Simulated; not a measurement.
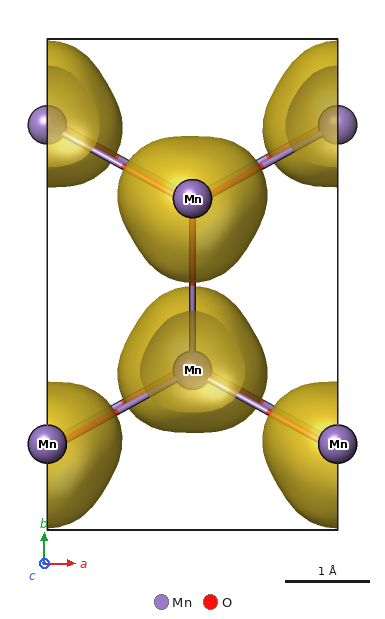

Figure 1: MnO. Bonding charge density, ρ(crystal) − Σ ρ(neutral atoms): yellow surfaces at +0.08, none at −0.08 e/Å³, in the conventional cell of the magnetic structure seen along the c axis (the regions close to the nuclei are left out). Cores are masked to 0.9 Å (Mn) and 0.6 Å (O).

Space group Cmc2_1 (the run itself found Pmc21); the calculation finds a residual pressure of about −8 GPa at this fixed cell; spin-polarised. Net moment 0.0 μB in the 8-atom cell of the calculation; not all magnetic orders were tried. The cell comes from a database of computed structures, not from a measurement.

Computed with DFT r2SCAN, scalar-relativistic, plane waves, PAW.

In a PAW calculation such maps are meaningful between the atoms, not at the nuclei.

Input file:

```
crystal:
  lattice:
    - [3.4679459001, 0.0, 0.0]
    - [0.0, 5.8662909848, 0.0]
    - [0.0, 0.0, 5.47315968]
  atoms:
    - { symbol: Mn, position: [0.5, 0.32504907, 0.49765733], spin: -4.0 }
    - { symbol: Mn, position: [0.5, 0.67495093, 0.99765733], spin: -4.0 }
    - { symbol: Mn, position: [0.0, 0.82504717, 0.49764971], spin: 4.0 }
    - { symbol: Mn, position: [0.0, 0.17495283, 0.99764971], spin: 4.0 }
    - { symbol: O, position: [0.0, 0.83766518, 0.11591284] }
    - { symbol: O, position: [0.5, 0.3376601, 0.11591947] }
    - { symbol: O, position: [0.5, 0.6623399, 0.61591947] }
    - { symbol: O, position: [0.0, 0.16233482, 0.61591284] }
magnetization:
  spin_polarized: true
basis:
  ecutwfc: 500
  fft_grid_basis: typed
kpoints:
  mp_grid: { grid: [8, 4, 6] }
hamiltonian:
  xc: r2scan
  pseudopotentials: { kind: paw }
scf:
  occupations: { method: gaussian, width: 0.05 }
output:
  forces: true
  stress: true
  eigenvalues: true
  bader: true
  write_density: true
  volumetric_format: npy
  populations: true
  elf: true
```

Command:

```sh
dft run input.yaml --threads 2 --pin off --max-ram 4096MiB --backend cpu --events-out ev --progress --plain --runs-dir out
```

The picture shows the conventional cell of the magnetic structure (a = 3.47 Å, b = 5.87 Å, c = 5.47 Å, α = 90.00°, β = 90.00°, γ = 90.00°).

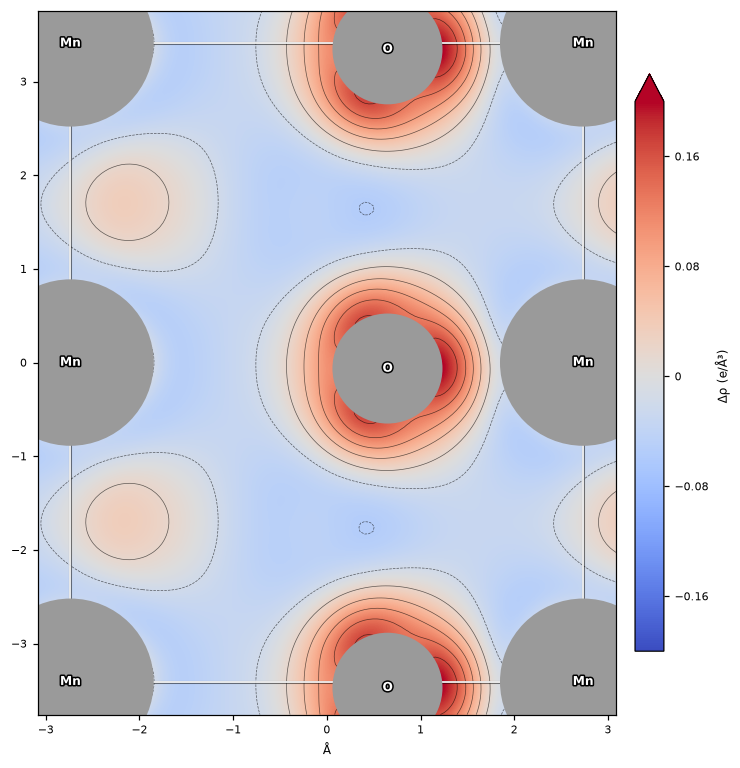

Also shown: a map on the (110) plane of the conventional cell of the magnetic structure, with grey discs over the atomic cores.

What does the deformation density say about the bonding?

Answer. Mn–O (2.08 Å): Δρ is +0.04 e/Å³ at the midpoint (close to a masked core, so read it with care).
- Mn–Mn (3.36 Å): Δρ is about zero at the midpoint.
- Over the whole cell, outside the masked cores, the largest gain lies at the edge of the masked core of O, and the largest loss, 0.06 e/Å³, lies 1.0 Å from a manganese nucleus and 1.6 Å from an oxygen one.
- The rearranged charge, half the integral of |Δρ|, is about 0.29 e an atom.
- Bader charges: Mn +1.42 and O −1.42 e.

Does the calculation give a gap?

Answer. It is gapped, with a Kohn–Sham gap of 0.67 eV on the k-point mesh.

Timing: the run behind this (8 atoms in its input) took 6.2 min of wall time on 2 threads of Arm Neoverse N1, with a peak memory of 1.1 GiB. The host was shared, so the time is rough. The program was a development build.
